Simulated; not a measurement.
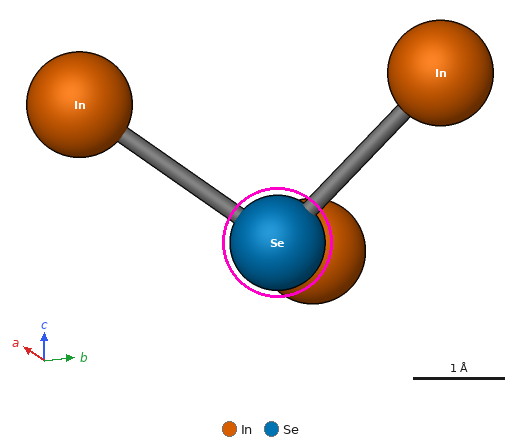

Perfect InSe. The picture is a ball-and-stick view of the atoms within 3.3 Å of one point, seen from a free direction.

The calculation used DFT PBE+D3(BJ), scalar-relativistic, plane waves, PAW. (plane-wave cutoff 420 eV; k-point mesh 3 × 3 × 2; occupations gaussian; smearing width 0.02 eV; mesh shifted by (0, 0, 0.5); collinear spin) The cell is small and the k-mesh coarse, so the numbers are rough. The axes drawn are those of the host's conventional cell.

A selenium atom is replaced by bromine at the ringed place, in charge state 0. The supercell has 32 sites, and the atoms are relaxed at the host's cell.

Predict the relaxed surroundings of the defect.

Answer. In the host the Se atom has 3 In at 2.66 Å; the Br atom ends with 3 In at 2.88 Å. Of the host's atoms, an indium atom moves furthest from its site, by 0.31 Å. The Br atom itself moves about 0.18 Å from where it was put, the exact value depending on how a shift of the host is counted. Relaxing the atoms from the host's sites lowers the energy by 0.35 eV. At a tolerance of 0.02 Å the relaxed supercell has space group P3m1.

The relaxed defect, seen from the same direction:

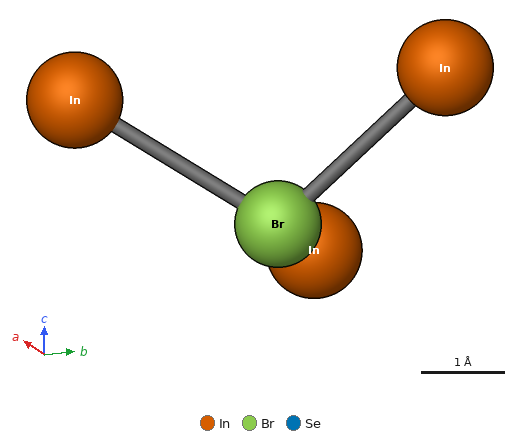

Wall time of the runs with 32 atoms in the input, where recorded: PBE+D3(BJ) single point, 15 s; PBE+D3(BJ) relaxation, 18 min. They ran on 4 threads of Intel Xeon Platinum 8488C (Sapphire Rapids). Each time covers all that its run computed. The machines were shared with other jobs. The program was a development build.
